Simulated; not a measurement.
**MgO: density, localisation and related maps**

```
Mg O
1.0
     4.19400    0.00000    0.00000
     0.00000    4.19400    0.00000
     0.00000    0.00000    4.19400
Mg O
4 4
Direct
  0.50000 0.00000 0.00000
  0.00000 0.50000 0.00000
  0.00000 0.00000 0.50000
  0.50000 0.50000 0.50000
  0.99996 0.00004 0.00000
  0.49996 0.50004 0.00000
  0.49996 0.00004 0.50000
  0.99996 0.50004 0.50000
```

Space group Fm-3m (the run itself found P1); a structure from a database of computed crystals, not necessarily the ambient phase; changed on purpose from its base cell (atoms moved at random by about 0.02 A); computed pressure about 9 GPa in this cell.

Method: Kohn-Sham DFT of a periodic cell, BLYP, built-in PAW.

In a PAW calculation such maps are meaningful between the atoms, not at the nuclei.

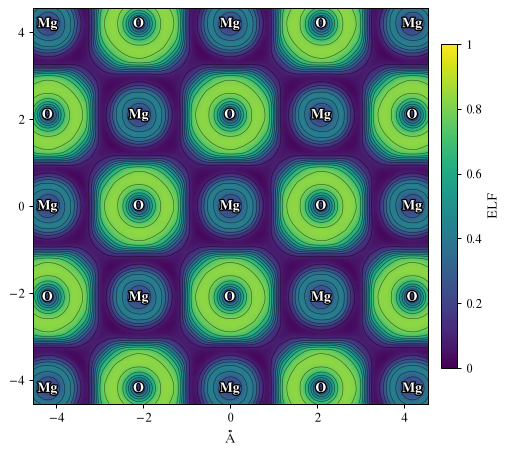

Figure 1. ELF on the (100) plane of the conventional cell.

### Read the bonding off the picture.

The section cuts through Mg and O sites. Mg–O (2.10 Å): the ELF peaks at about 0.85 in the valence shell of O, 0.6 Å from its nucleus, and is about 0.35 at the midpoint (a largely ionic contact).

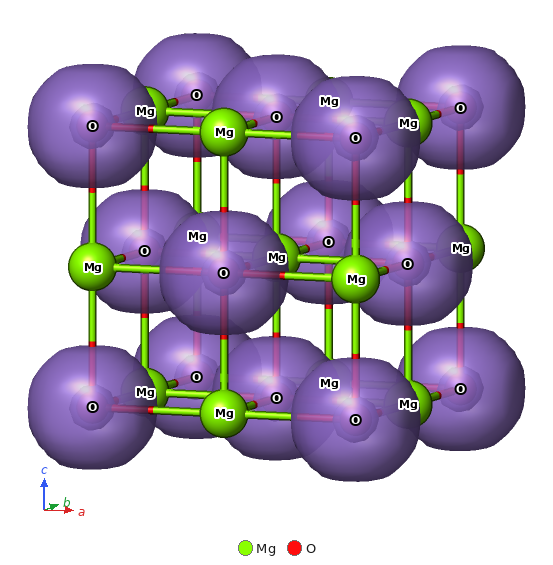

Figure 2. Isosurface of the electron localisation function at 0.65 (purple), seen slightly off an axis. Only the valence region is drawn (cores and ρ < 0.01 e/Å³ removed). Sticks mark near contacts.

### Describe the localisation domains.

The ELF exceeds this value in four regions wrapped around O (the valence shell of each), counted in one cell of 8 atoms. Any copies at cell faces, edges or corners count once.

### Does the calculation make it a metal, or give it a gap?

It is gapped, with a Kohn–Sham gap of 5.1 eV on the k-point mesh (the band edges may lie off the mesh, which would make the gap smaller).

Cost: the BLYP relaxation behind this (2 atoms in its input) took 19 s (wall time) on one thread of Arm Neoverse V2, with a peak memory of 0.35 GiB. Launch command: `dft run input.yaml --threads 1 --pin off --max-ram 2560MiB --backend cpu --events-out ev --progress --plain --runs-dir out`. The host was shared, so the time is rough. The program was a development build.
